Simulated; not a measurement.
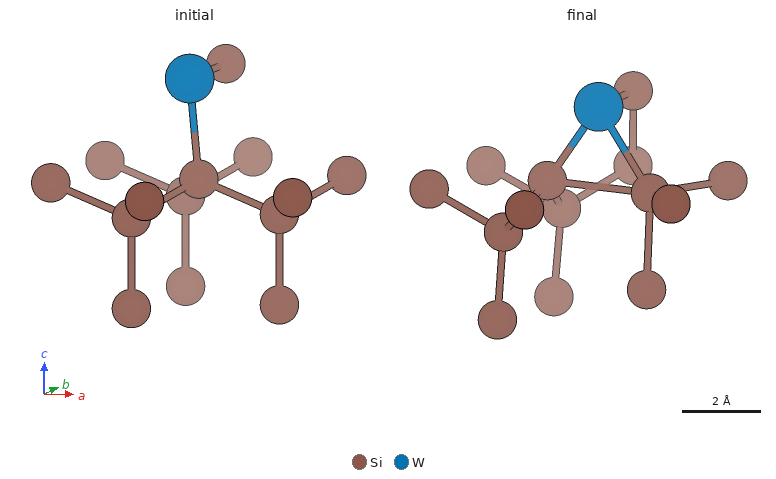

The structure of an interface cell of composition Si5W before (left) and after (right) a relaxation, at one scale.

Style: ball-and-stick. Shown: the atoms within 4.2 Å of the atom that moves most (axes of the cell of the calculation), slightly off an axis.

Case: film shifted by (0, 0) in the plane.

All numbers below come from DFT PBE, scalar-relativistic, plane waves, PAW. (plane-wave cutoff 420 eV; k-point mesh 5 × 5 × 2; occupations gaussian; smearing width 0.1 eV; no spin polarisation; cell relaxed at fixed a, b, gamma, alpha, beta; force threshold 0.02 eV/Å; at most 70 steps)

> Describe what moved and what it gained.

A Si atom moves most relative to the cell: 1.08 Å roughly along [−3 −1 1]. Largest moves by element: Si 1.08 Å, W 0.60 Å. The volume changes by −5.2 %, with a unchanged at 6.699 Å, b unchanged at 7.736 Å, c 16.778 → 15.904 Å (−5.2 %). Near-neighbour distances that change, for instance: Si–W 4.220 → 2.605 Å, Si–Si 3.346 → 2.551 Å, Si–Si 2.369 → 2.859 Å, Si–W 2.808 → 2.462 Å. New near contacts form, among them: Si–W (4.22 → 2.60 Å). Among the angles between lasting bonds that change: Si–Si–Si 109.5° → 87.0°, Si–Si–W 97.7° → 117.8°, Si–Si–Si 109.5° → 93.7°. Over 20 accepted moves (23 points after the start) the energy falls by 5.113 eV per cell of the calculation. Largest force component: 1.3 eV/Å at the start, 0.012 eV/Å at the end. The pressure goes from −4.23 to −0.50 GPa. The line search rejected the trial steps at points 7, 9 of the run, counted from 0. At 1 point the geometry stayed and the basis and grid were re-selected for the new cell (energy shift of 5.5 meV per cell of the calculation at most each time). Cost: 18 min on 8 threads of Intel(R) Xeon(R) 6975P-C (Granite Rapids), on a shared host, peak memory 7.3 GiB.
